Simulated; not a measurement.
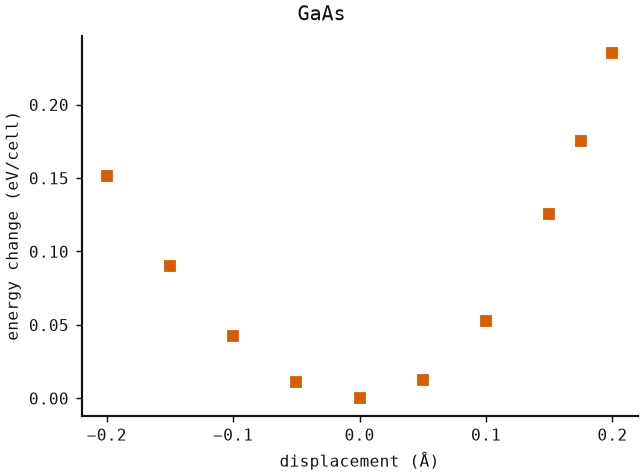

The picture above shows the energy change against displacement for GaAs, space group F-43m (No. 216).

Structure:
```xyz
2
Lattice="0.0000 2.8268 2.8268 2.8268 0.0000 2.8268 2.8268 2.8268 0.0000" Properties=species:S:1:pos:R:3 pbc="T T T"
Ga    0.0000    0.0000    0.0000
As    4.2403    4.2403    4.2403
```

Computed with an electronic-structure code: all atoms of one element of a crystal moved along a line, all else fixed, by plane-wave density functional theory with PAW datasets, free energies less that of the undisturbed cell, pressure positive in compression; scalar-relativistic. Level: r2SCAN, no spin polarisation.

wave cutoff 500 eV; k mesh 8×8×8; occupations Gaussian; smearing width 0.05 eV; k shift (0, 0, 0) (mesh steps); start as given; moved element As; direction (0.5774, −0.5774, −0.5774) (Cartesian unit vector).

From this curve and the settings, what does the calculation give for the force along the direction (sum over moved atoms), pressure and gap on the k mesh at the same points?

The force along the direction (sum over moved atoms) falls from 1.33 eV/Å at displacement −0.200 Å to −2.60 eV/Å at 0.200 Å, and changes sign near 0.000 Å. The pressure goes from 1.371 GPa at displacement −0.200 Å to 2.047 GPa at 0.200 Å, not monotonically, with a low of 0.498 GPa at 0.000 Å. The gap on the k mesh stays open and runs from 0.354 eV at displacement −0.200 Å to 0.669 eV at 0.200 Å, with its largest value, 1.016 eV, at 0.000 Å.

| displacement (Å) | force along the direction (sum over moved atoms) (eV/Å) | pressure (GPa) | gap on the k mesh (eV) |
| --- | --- | --- | --- |
| −0.200 | 1.33 | 1.371 | 0.354 |
| −0.150 | 1.10 | 1.030 | 0.547 |
| −0.100 | 0.80 | 0.753 | 0.683 |
| −0.050 | 0.44 | 0.567 | 0.841 |
| 0.000 | 0.00 | 0.498 | 1.016 |
| 0.050 | −0.51 | 0.577 | 0.925 |
| 0.100 | −1.11 | 0.837 | 0.837 |
| 0.150 | −1.81 | 1.314 | 0.751 |
| 0.175 | −2.19 | 1.645 | 0.709 |
| 0.200 | −2.60 | 2.047 | 0.669 |

Limits of the calculation: reference crystal is not relaxed.

Time and hardware: 10 of the runs behind this (r2SCAN single point; inputs of 2 atoms) took 5.2 to 21 s of wall time each (median 5.5 s), on one thread of AMD EPYC (Zen 3) or Intel Xeon 6975P-C (Granite Rapids). Launch command: `dft run input.yaml --threads 1 --pin off --max-ram 2560MiB --backend cpu --events-out ev --progress --plain --runs-dir out`. The hosts were shared, and the program was a development build.
